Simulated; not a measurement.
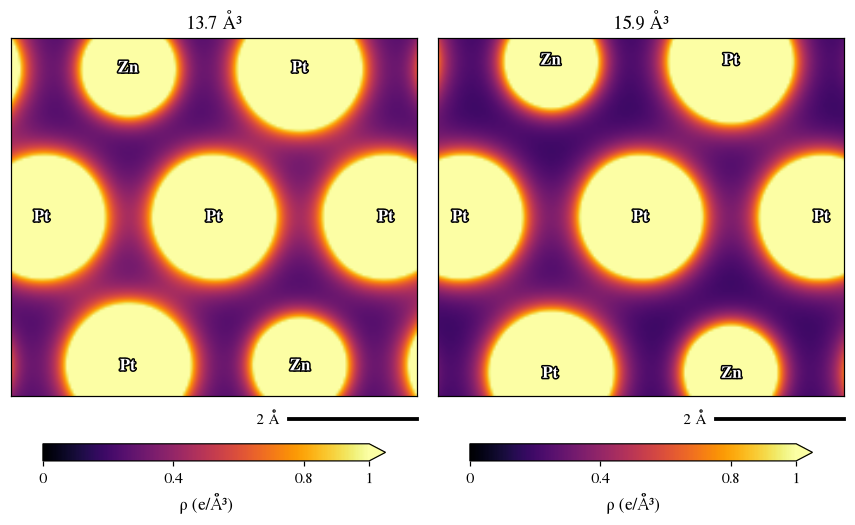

ZnPt3. The valence charge density (pseudo) of cells scaled evenly to different volumes (given per atom above each panel), on the (111) plane of each (indices in the axes of the cell below), at one length scale and on one colour scale.

Method: DFT PBEsol, scalar-relativistic, plane waves, PAW.

The density is the valence pseudo-density of a PAW calculation; it isn't the true density close to the nuclei.

The largest cell:

```yaml
crystal:
  lattice:
    - [3.99093, 0.00000, 0.00000]
    - [0.00000, 3.99093, 0.00000]
    - [0.00000, 0.00000, 3.99093]
  atoms:
    - { symbol: Zn, position: [0.00000, 0.00000, 0.00000] }
    - { symbol: Pt, position: [0.00000, 0.50000, 0.50000] }
    - { symbol: Pt, position: [0.50000, 0.00000, 0.50000] }
    - { symbol: Pt, position: [0.50000, 0.50000, 0.00000] }
```

| volume (Å³/atom) | Pt–Pt contact in the plane (Å) | ρ at its midpoint (e/Å³) | pressure (GPa) | 
| --- | --- | --- | --- |
| 13.69 | 2.685 | 0.450 | 17.5 | 
| 15.43 | 2.795 | ? | ? | 
| 15.89 | 2.822 | 0.351 | −17.2 | 

Estimate the missing row, and compare with the calculation.

Over the known rows ln ρ falls by 1.81 per Å of Pt–Pt distance (the line through the two), which gives 0.369 e/Å³ at 2.795 Å; the calculation gives 0.369 e/Å³. For the pressure, a straight line in volume between the neighbouring rows gives −9.9 GPa; the calculation gives −12.4, lower because pressure rises ever faster on compression.

Timing: 3 timed runs behind this (PBEsol single point; inputs of 4 atoms) took 18 to 21 s of wall time each, on one thread of Arm Neoverse V1. Launch command: `dft run input.yaml --threads 1 --pin off --max-ram 2560MiB --backend cpu --events-out ev --progress --plain --runs-dir out`. The hosts were shared, so the times are rough. The program was a development build.
